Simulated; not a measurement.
**A series of single points on TiAl$_{3}$**

System: TiAl$_{3}$ (Amm2, 8 atoms in the cell).
Method: DFT PBEsol, scalar-relativistic, plane waves, PAW, PAW set soft_1, no spin polarisation.

The 5 runs differ only in the geometry, by a shift of atoms along one path in a fixed cell. The shift s is measured from run 3: Al5 moves along the Cartesian direction (0.00, −1.00, 0.00), and Al3, Al4 and Al6 with it in fixed proportion. The structure derives from a Materials Project entry.

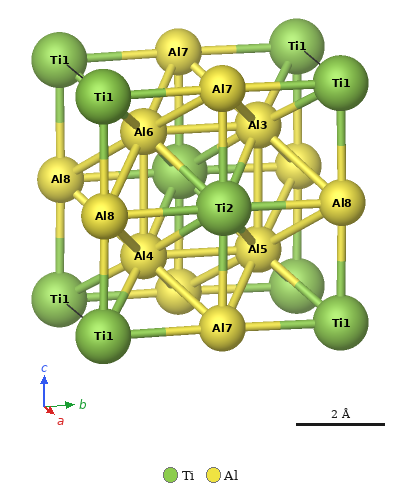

Figure 1. The structure of run 3 (ball-and-stick view of the cell of the calculation, seen slightly off an axis; atoms are numbered from 1 in the order of the input).

**Input of run 3**
```yaml
crystal:
  lattice:
    - [-3.9479576782, 0.0, 0.0]
    - [0.0, 3.9479576782, 3.9479576782]
    - [0.0, 3.9479576782, -3.9479576782]
  atoms:
    - { symbol: Ti, position: [0.0, -0.00339416, -0.00339416] }
    - { symbol: Ti, position: [0.0, 0.50339416, 0.50339416] }
    - { symbol: Al, position: [0.5, 0.7407293839, 0.7592706161] }
    - { symbol: Al, position: [0.5, 0.2592706161, 0.2407293839] }
    - { symbol: Al, position: [0.5, 0.7407293839, 0.2407293839] }
    - { symbol: Al, position: [0.5, 0.2592706161, 0.7592706161] }
    - { symbol: Al, position: [1.0, 0.4977004941, 0.0022995059] }
    - { symbol: Al, position: [1.0, 0.0022995059, 0.4977004941] }
basis:
  ecutwfc: 520.0
kpoints:
  mp_grid: { grid: [10, 8, 8] }
hamiltonian:
  xc: pbesol
  pseudopotentials: { kind: paw, paw: { folder: soft_1 } }
scf:
  occupations: { method: gaussian, width: 0.15 }
output:
  forces: true
  stress: true
  eigenvalues: true
```

Command:
```bash
dft run input.yaml --threads 4 --pin off --max-ram 8192MiB --backend cpu --events-out ev --progress --plain --runs-dir out
```

Lattice vectors (Å) and fractional positions of run 3:
```
  -3.947958    0.000000    0.000000
   0.000000    3.947958    3.947958
   0.000000    3.947958   -3.947958
Ti  0.000000 -0.003394 -0.003394
Ti  0.000000  0.503394  0.503394
Al  0.500000  0.740729  0.759271
Al  0.500000  0.259271  0.240729
Al  0.500000  0.740729  0.240729
Al  0.500000  0.259271  0.759271
Al  1.000000  0.497700  0.002300
Al  1.000000  0.002300  0.497700
```

Run 2 differs from it as follows:
```diff
-    - { symbol: Al, position: [0.5, 0.7407293839, 0.7592706161] }
-    - { symbol: Al, position: [0.5, 0.2592706161, 0.2407293839] }
-    - { symbol: Al, position: [0.5, 0.7407293839, 0.2407293839] }
-    - { symbol: Al, position: [0.5, 0.2592706161, 0.7592706161] }
+    - { symbol: Al, position: [0.5, 0.745364692, 0.754635308] }
+    - { symbol: Al, position: [0.5, 0.254635308, 0.245364692] }
+    - { symbol: Al, position: [0.5, 0.745364692, 0.245364692] }
+    - { symbol: Al, position: [0.5, 0.254635308, 0.754635308] }
```

**Results, with one run withheld**

```csv
run,shift s of Al5 (Å),"free energy per atom, from the lowest run given (meV)",pressure (GPa),force along the path (eV/Å)
1,−0.0732,0.00,0.06,0.000
2,−0.0366,?,?,?
3,0.0000,12.01,0.43,−2.627
4,0.0732,48.58,1.53,−5.441
5,0.1098,77.16,2.38,−7.091
```

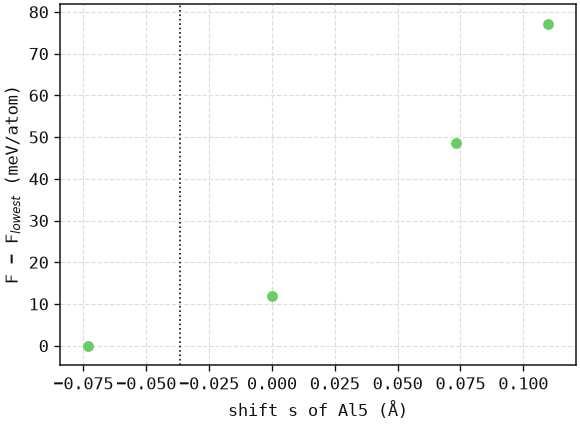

Figure 2. Free energy per atom of the runs given; the dotted line marks run 2.

Fit the runs given and predict run 2.

A quadratic polynomial in the coordinate, fitted to the 4 runs given, misses them by at most 0.33 meV per atom. With x = s − 0.0274, it reads F = 22.712 + 463.45 x + 2369.1 x² (meV per atom). At run 2 it gives 2.76 meV per atom, and the run itself gives 3.00. The slope of the fit gives a force −dF/ds of −1.282 eV/Å along the path (summed over the atoms that move), and the printed forces give −1.312 eV/Å. The fit has its minimum at s = −0.0704 Å.

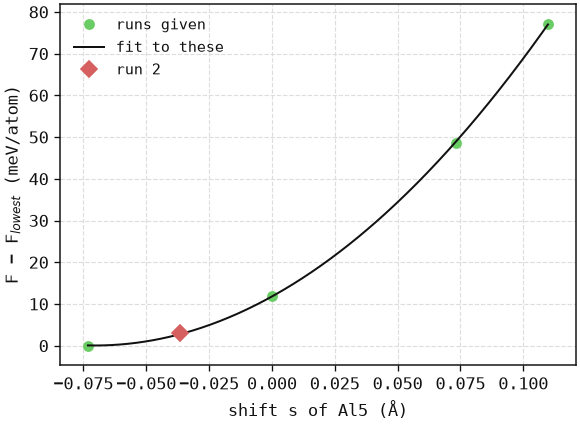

Figure 3. The fit and the withheld run.

**Output, shortened to warnings, some set-up lines, iterations and results (run 2)**
```
Warning: [file] the record states the generating functional pbe (its physics header spells it `PBE`), which answers neither for hamiltonian.xc's functional nor for the pbesol family's — results may be inconsistent (PPs are generated against a specific XC)
Warning: [file] the record states the generating functional pbe (its physics header spells it `PBE`), which answers neither for hamiltonian.xc's functional nor for the pbesol family's — results may be inconsistent (PPs are generated against a specific XC)
Basis set: ecut = 520 eV, 3299 PW (Γ), exchange–correlation on 60×90×90 points (8 copies of the dense FFT grid, shifted against one another)
Symmetry: 4 space group operations
k-points: 126 of 640 (time reversal used)
Initial density: superposition of atomic densities (chi_scale 0.1, normalization cell, long waves kept (reshape's long-wave potential 0.00 eV rms))
[...]
SCF iter   1: F=—  HF=-8098.809454 eV  |F-HF|=—  |Δ(HF+E_count)|=         —  Δρ=3.09e-2  dr2=1.36e0  ethr=3.10e-3  ⟨swp⟩=6.3  Hψ=16112  notcnv=0
SCF iter   2: F=—  HF=-8098.419876 eV  |F-HF|=—  |Δ(HF+E_count)|=   3.90e-1  Δρ=1.94e-2  dr2=6.03e-1  ethr=3.10e-3  ⟨swp⟩=2.0  Hψ=5327  notcnv=0  defer=135
SCF iter   3: F=—  HF=-8098.115551 eV  |F-HF|=—  |Δ(HF+E_count)|=   3.04e-1  Δρ=2.09e-3  dr2=4.63e-3  ethr=1.44e-3  ⟨swp⟩=2.0  Hψ=5732  notcnv=0  defer=154
SCF iter   4: F=—  HF=-8098.113414 eV  |F-HF|=—  |Δ(HF+E_count)|=   2.14e-3  Δρ=5.01e-4  dr2=2.49e-4  ethr=1.10e-5  ⟨swp⟩=2.5  Hψ=5471  notcnv=0  defer=157
SCF iter   5: F=—  HF=-8098.113347 eV  |F-HF|=—  |Δ(HF+E_count)|=   6.72e-5  Δρ=6.12e-5  dr2=5.75e-6  ethr=5.93e-7  ⟨swp⟩=2.2  Hψ=5116  notcnv=0  defer=157
SCF iter   6: F=—  HF=-8098.113301 eV  |F-HF|=—  |Δ(HF+E_count)|=   4.66e-5  Δρ=1.22e-5  dr2=1.92e-7  ethr=1.37e-8  ⟨swp⟩=2.2  Hψ=4523  notcnv=0  defer=161
SCF iter   7: F=-8098.113301 eV  HF=-8098.113301 eV  |F-HF|=1.50e-8  |Δ(HF+E_count)|=   2.60e-8  Δρ=3.14e-6  dr2=1.85e-8  ethr=2.38e-10  ⟨swp⟩=9.4  Hψ=14204  notcnv=0
SCF 1 converged in 7 iterations: F = -8098.113301 eV  dr2 = 1.85e-8
SCF converged after 7 iterations
Free energy (F): -8098.113301 eV
Harris-Foulkes:  -8098.113301 eV  (|F-HF|=1.50e-8)
Internal energy: -8098.062611 eV  (E = F + TS)
E sigma→0 (E₀):  -8098.087956 eV
Entropy (-TS):   -0.050690 eV (-6.336 meV/atom)
Fermi energy:    10.433977 eV
--- Per-component energies (eV) ---
  E_band       = -291.816539
  E_kinetic    = 706.408606
  E_local      = -2482.957679  (includes V_loc(G=0)·N_el)
  E_nonlocal   = 188.368246
  E_hartree    = 1068.617063
  E_xc         = -458.876329
  E_vxc        = -471.159757  (∫ρ·V_xc dr)
  E_paw        = -4776.998124  (= ΣΔE_a)
  E_vpaw       = -369.717959  (= ΣTr[D̂ρ^β])
  E_aug_tail   = -0.000049  (compensation charges beyond the density's cutoff)
  E_ewald      = -2343.017948
  E_core_change = 0.393603  (= ΣΔE_core)
  E_smearing   = -0.050690  (= −TS)
  E_closure    = 0.000000  (closes the sum)
  Σ components = -8098.113301   (vs F -8098.113301, Δ=0.00e0)
--- Forces (eV/Å), atoms counted from 1 ---
  atom   1  Ti     0.00000000     0.14139473     0.00343583
  atom   2  Ti     0.00000000    -0.14139473     0.00343583
  atom   3  Al     0.00000000     0.00000000     0.32310932
  atom   4  Al     0.00000000     0.00000000    -0.33284995
  atom   5  Al     0.00000000     0.32787006    -0.00147246
  atom   6  Al     0.00000000    -0.32787006    -0.00147246
  atom   7  Al     0.00000000     0.00000000     0.05671961
  atom   8  Al     0.00000000     0.00000000    -0.05090830
  max |Σ_I F_I| component: 2.59e-6 eV/Å
--- Stress (GPa, compression-positive) ---
       -0.016287       0.000000       0.000000
        0.000000       0.270222       0.000000
        0.000000       0.000000       0.204149
  P = ⅓ Tr σ = 0.1527 GPa (1.527 kbar)
```

The program warns: the PAW datasets were made with another functional.

Time and hardware: 5 timed runs behind this (PBEsol single point; inputs of 8 atoms) took 9.7 to 16 s of wall time each (median 15 s), on 4 threads of Arm Neoverse V1. The hosts were shared with other jobs. The program was a development build.
